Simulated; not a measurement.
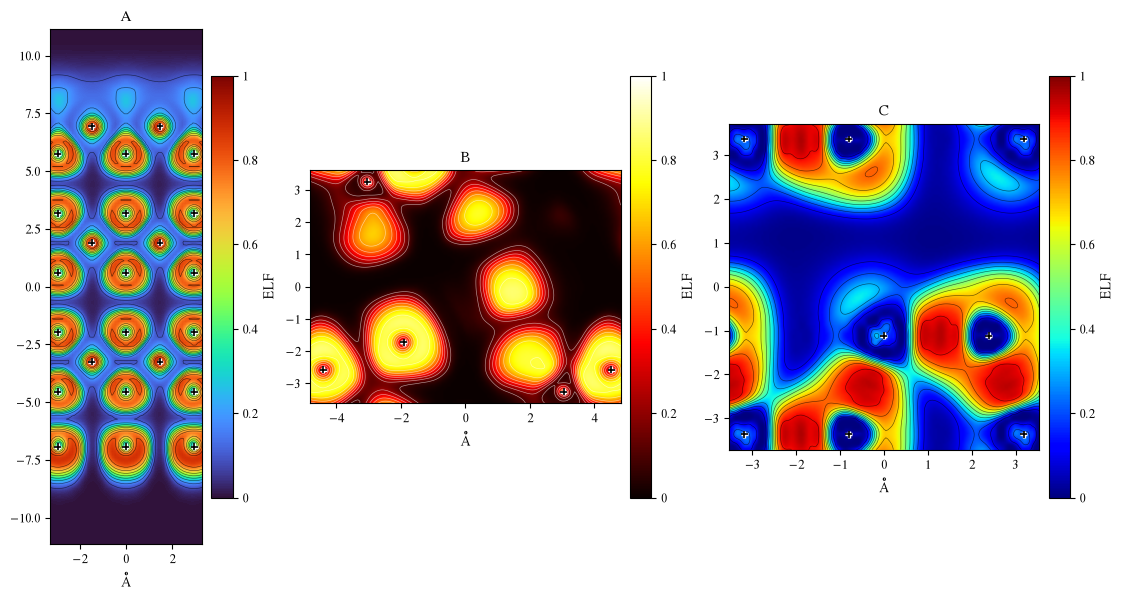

The electron localisation function of 3 systems, each on a plane through atoms (crosses mark nuclei in the plane).

All numbers below come from an electronic-structure code, DFT PBE, scalar-relativistic, plane waves, PAW.

System 1: SiO₂, the (111) plane of the conventional cell. Space group I-42d.

System 2: CuO (slab), the (100) plane of the calculation cell, a cut from vacuum to vacuum. Computed without spin polarisation.

```yaml
crystal:
  lattice:
    - [2.94870, 0.00000, 0.00000]
    - [0.01298, 2.94867, 0.00000]
    - [0.00000, 0.00000, 29.16616]
  atoms:
    - { symbol: O, position: [0.50582, 0.50580, 0.26326] }
    - { symbol: Cu, position: [0.00582, 0.50582, 0.30126] }
    - { symbol: O, position: [0.50582, 0.50584, 0.34539] }
    - { symbol: Cu, position: [0.50583, 0.00584, 0.38946] }
    - { symbol: O, position: [0.50585, 0.50584, 0.43349] }
    - { symbol: Cu, position: [0.00585, 0.50585, 0.47751] }
    - { symbol: O, position: [0.50585, 0.50586, 0.52190] }
    - { symbol: Cu, position: [0.50586, 0.00586, 0.56599] }
    - { symbol: O, position: [0.50587, 0.50586, 0.60995] }
    - { symbol: Cu, position: [0.00587, 0.50587, 0.65432] }
    - { symbol: O, position: [0.50588, 0.50588, 0.69851] }
    - { symbol: Cu, position: [0.50588, 0.00588, 0.73896] }
```

System 3: AlP, the (110) plane of the conventional cell. Space group P6₃mc; a cell that goes back to a database of computed crystals (as listed there, or changed since), not necessarily the ambient phase.

```
Al P
1.0
     3.88762    0.00000    0.00000
    -1.94381    3.36678    0.00000
     0.00000    0.00000    6.38084
Al P
2 2
Direct
  0.33333 0.66667 0.00005
  0.66667 0.33333 0.50005
  0.33333 0.66667 0.37495
  0.66667 0.33333 0.87495
```

> Match each panel to its system.

Panel A is system 2, CuO: the plane holds O and Cu. Cu–O (1.89 Å): the ELF peaks at about 0.85 in the valence shell of O, 0.6 Å from its nucleus, and is about 0.20 at the midpoint (no localised pair shows between them). Panel B is system 1, SiO₂: the plane holds Si and O. Si–O (1.63 Å): the ELF peaks at about 0.85 between the atoms; a polar covalent bond. Panel C is system 3, AlP: the plane holds Al and P. Al–P (2.38 Å): the ELF peaks at about 0.95 between the atoms; localised, covalent bonding.

Wall time of the runs: PBE cell relaxation (2 runs, 4 to 6 atoms), 10 s to 3.2 min each on 1 to 2 threads of Arm Neoverse V1; PBE relaxation (12 atoms), 12 min on 2 threads of Arm Neoverse V2. Launch command of the longest: `dft run input.yaml --threads 2 --pin off --max-ram 5120MiB --backend cpu --events-out ev --progress --plain --runs-dir out`. Each time covers all that its run computed. The hosts were shared, and the program was a development build.
